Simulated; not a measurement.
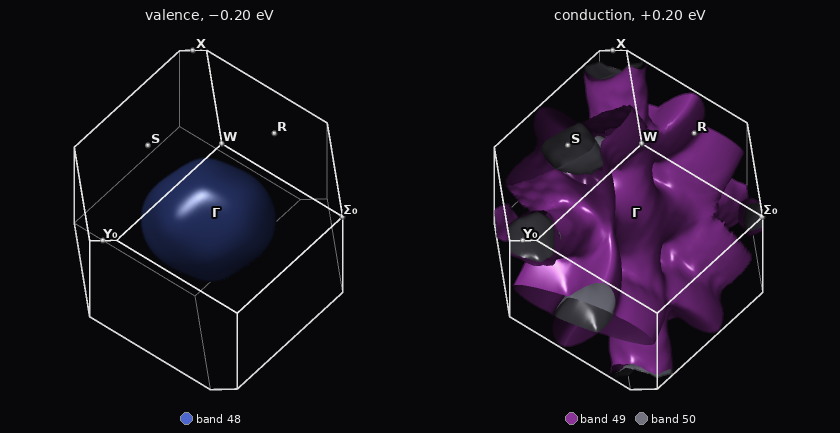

TiO2 (space group Imma, No. 74): constant-energy surfaces at both band edges (energies from each edge).

Level of theory: DFT PBE, scalar-relativistic, plane waves, PAW; levels and slopes on a dense k mesh at the converged density. No spin polarisation. Mesh 16×16×16, interpolated with the band slopes. The geometry was not relaxed. The cell comes from a database of computed structures, not from a measurement.

Masses come from a second pass at points close to the extrema; at the energies drawn a band may no longer be parabolic.

**What kind of gap has this crystal, and what size does the calculation give?**

The gap is direct, 1.84 eV at this level of theory (semilocal functionals give gaps that are too small, and can reorder valleys that lie close). Another valley lies within 0.05 eV of an edge.

**Give the valleys and their effective masses.**

Valence band (extrema up to 0.20 eV from the edge): one maximum at Γ, principal masses 2.86, 2.86 and 5.17 mₑ. Band 48 forms the valence edge.
Conduction band (extrema up to 0.20 eV from the edge): one minimum at Γ, principal masses 0.58, 1.15 and 1.22 mₑ; one minimum at X, 0.03 eV above the edge, principal masses 0.50, 0.78 and 4.46 mₑ; two equivalent minima at S, 0.04 eV above the edge, two bands meeting there. Band 49 forms the conduction edge; band 50 begins 0.04 eV higher (at X). The surfaces have further parts: band 50 comes within 0.16 eV of the edge away from the named points and lines.

Where one band's surface lies inside another's, the outer one hides all or part of it.

Cost: 39 s on 4 threads of Intel(R) Xeon(R) 6975P-C (Granite Rapids), with other jobs on the host, peak memory 2 GiB.
